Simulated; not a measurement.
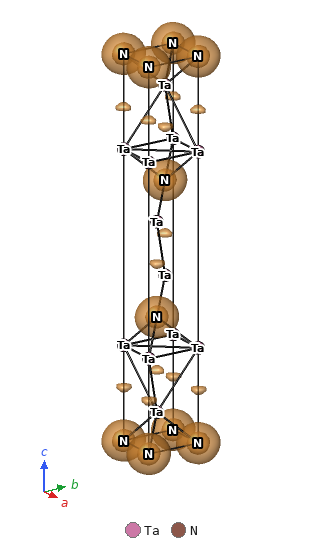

Figure. Ta₂N. Isosurface of the ELF at 0.7 (orange), seen slightly off an axis. Core shells and regions of very low density are left out. Sticks mark near contacts.

Space group R-3m; computed without spin polarisation.

Method: DFT r2SCAN, scalar-relativistic, plane waves, PAW.

Core electrons are frozen (PAW), and the valence fields are smoothed inside the atomic spheres.

### Identify the bonds, lone pairs and shells in this picture.

The surface consists of three regions wrapped around N (the valence shell of each) and six pockets between the atoms, centred on no nucleus (multi-centre or interstitial), counted in one cell of 9 atoms. Any copies at cell faces, edges or corners count once. Profiles from the grid: Ta–N (2.19 Å): the ELF peaks at about 0.80 in the valence shell of N, 0.7 Å from its nucleus, and is about 0.20 at the midpoint (no shared electron pair shows on this line). Ta–Ta (2.99 Å): the ELF is about 0.25 at the midpoint (no localised pair shows between them).

### Does the calculation make it a metal, or give it a gap?

It has no gap at the Fermi level in this calculation; for some compounds with open d or f shells that is a failure of the functional, or of the magnetic order tried, and not a property.

The r2SCAN cell relaxation behind this (3 atoms in its input) took 4.3 min of wall time on one thread of Arm Neoverse V1, with a peak memory of 0.84 GiB. Command: `dft run input.yaml --threads 1 --pin off --max-ram 2560MiB --backend cpu --events-out ev --progress --plain --runs-dir out`. The host was shared, and the program was a development build.
